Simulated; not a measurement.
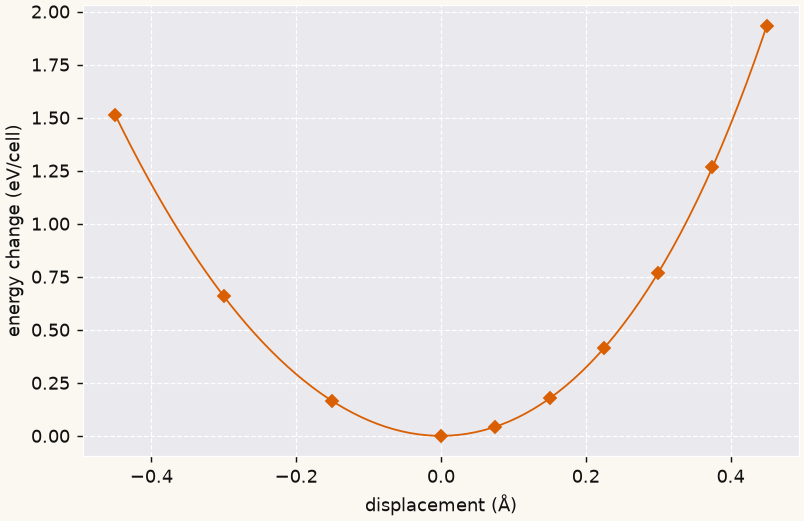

The figure shows the energy change against displacement for Ga₂O₃, space group R-3c (No. 167).

The given structure:
```yaml
crystal:
  lattice:
    - [2.52872, 1.45996, 4.54104]
    - [-2.52872, 1.45996, 4.54104]
    - [0.00000, -2.91992, 4.54104]
  atoms:
    - { symbol: Ga, position: [0.35587, 0.35587, 0.35587] }
    - { symbol: Ga, position: [0.14413, 0.14413, 0.14413] }
    - { symbol: Ga, position: [0.64413, 0.64413, 0.64413] }
    - { symbol: Ga, position: [0.85587, 0.85587, 0.85587] }
    - { symbol: O, position: [0.55317, 0.94683, 0.25000] }
    - { symbol: O, position: [0.25000, 0.55317, 0.94683] }
    - { symbol: O, position: [0.94683, 0.25000, 0.55317] }
    - { symbol: O, position: [0.44683, 0.05317, 0.75000] }
    - { symbol: O, position: [0.75000, 0.44683, 0.05317] }
    - { symbol: O, position: [0.05317, 0.75000, 0.44683] }
```

Method: one atom of a crystal moved along a line, all else fixed, by plane-wave density functional theory with PAW datasets, free energies less that of the undisturbed cell, pressure positive in compression; scalar-relativistic. Level: PBE, no spin polarisation.

wave cutoff 420 eV; k mesh 6×6×6; occupations Gaussian; smearing width 0.05 eV; k shift (0, 0, 0) (mesh steps); start relaxed; moved atom 1; direction (0.7071, 0.7071, 0) (Cartesian unit vector).

From this curve and the settings, what does the calculation give for the force along the direction (sum over moved atoms), pressure and gap on the k mesh at the same points?

The force along the direction (sum over moved atoms) falls from 7.0 eV/Å at displacement −0.450 Å to −10.2 eV/Å at 0.450 Å, and changes sign near 0.00 Å. The pressure goes from 6.849 GPa at displacement −0.450 Å to 8.340 GPa at 0.450 Å, not monotonically, with a low of 0.026 GPa at 0.000 Å. The gap on the k mesh stays open and runs from 2.029 eV at displacement −0.450 Å to 2.069 eV at 0.450 Å, with its largest value, 2.402 eV, at 0.000 Å.

```json
{"displacement (Å)": "-0.450", "force along the direction (sum over moved atoms) (eV/Å)": "7.0", "pressure (GPa)": "6.849", "gap on the k mesh (eV)": "2.029"}
{"displacement (Å)": "-0.300", "force along the direction (sum over moved atoms) (eV/Å)": "4.5", "pressure (GPa)": "3.096", "gap on the k mesh (eV)": "2.178"}
{"displacement (Å)": "-0.150", "force along the direction (sum over moved atoms) (eV/Å)": "2.2", "pressure (GPa)": "0.806", "gap on the k mesh (eV)": "2.323"}
{"displacement (Å)": "0.000", "force along the direction (sum over moved atoms) (eV/Å)": "0.0", "pressure (GPa)": "0.026", "gap on the k mesh (eV)": "2.402"}
{"displacement (Å)": "0.075", "force along the direction (sum over moved atoms) (eV/Å)": "-1.2", "pressure (GPa)": "0.230", "gap on the k mesh (eV)": "2.375"}
{"displacement (Å)": "0.150", "force along the direction (sum over moved atoms) (eV/Å)": "-2.4", "pressure (GPa)": "0.857", "gap on the k mesh (eV)": "2.334"}
{"displacement (Å)": "0.225", "force along the direction (sum over moved atoms) (eV/Å)": "-3.9", "pressure (GPa)": "1.941", "gap on the k mesh (eV)": "2.279"}
{"displacement (Å)": "0.300", "force along the direction (sum over moved atoms) (eV/Å)": "-5.6", "pressure (GPa)": "3.519", "gap on the k mesh (eV)": "2.214"}
{"displacement (Å)": "0.375", "force along the direction (sum over moved atoms) (eV/Å)": "-7.7", "pressure (GPa)": "5.634", "gap on the k mesh (eV)": "2.143"}
{"displacement (Å)": "0.450", "force along the direction (sum over moved atoms) (eV/Å)": "-10.2", "pressure (GPa)": "8.340", "gap on the k mesh (eV)": "2.069"}
```

Cost: 10 of the runs behind this (PBE single point; inputs of 10 atoms) took 6.6 to 75 s of wall time each (median 57 s), on 2 threads of Arm Neoverse V2 or Intel Xeon at 2.5 GHz (Skylake/Cascade Lake). Launch command: `dft run input.yaml --threads 2 --pin off --max-ram 5120MiB --backend cpu --events-out ev --progress --plain --runs-dir out`. The hosts were shared with other jobs. The program was a development build.
